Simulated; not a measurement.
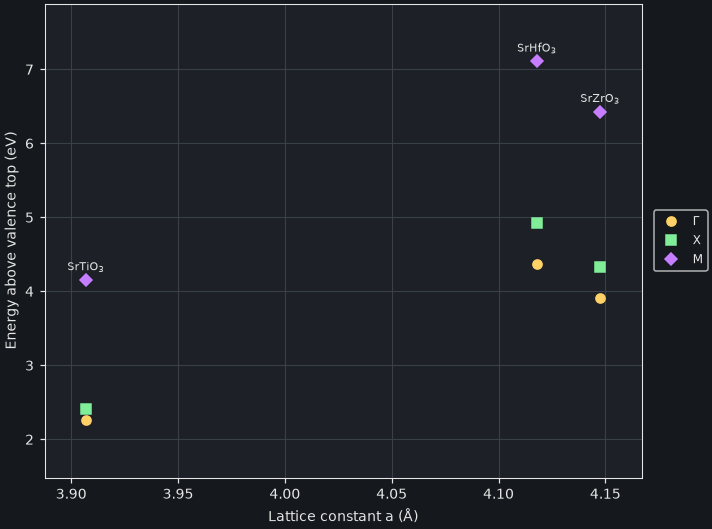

Lowest conduction level at each named k point, counted from the valence-band top at R, for three cubic perovskite-type crystals against the lattice constant, each in a cell relaxed with r2SCAN. All by the program with r2SCAN, without spin-orbit coupling, no moments; potentials: built-in PAW set.

How does the value at Γ change from Ti to Hf?

Answer. SrTiO3 2.26, SrZrO3 3.90 and SrHfO3 4.37 eV: it rises at each step to the heavier element.

| compound | a (Å) | k mesh | Γ (eV) | X (eV) | M (eV) |
| --- | --- | --- | --- | --- | --- |
| SrTiO3 | 3.907 | 6×6×6 | 2.26 | 2.42 | 4.16 |
| SrHfO3 | 4.118 | 6×6×6 | 4.37 | 4.92 | 7.11 |
| SrZrO3 | 4.148 | 6×6×6 | 3.90 | 4.33 | 6.43 |

The PAW data sets were made with another functional. LDA, GGA and most meta-GGA functionals understate gaps. SrTiO3: the cell comes from a database of computed structures, and whether it is the stable form of this composition wasn't checked. SrHfO3: spin-orbit coupling is left out, which matters for Hf. SrHfO3: SrHfO3 is cubic only at high temperature; at room temperature it is distorted. SrZrO3: SrZrO3 is cubic only at high temperature; at room temperature it is distorted.

Time and hardware: 3 timed runs behind this (r2SCAN single point; inputs of 5 atoms) took 2.5 to 3.8 s of wall time each, on 2 to 4 threads of various AMD EPYC and Arm Neoverse processors. The hosts were shared, so the times are rough. The program was a development build.
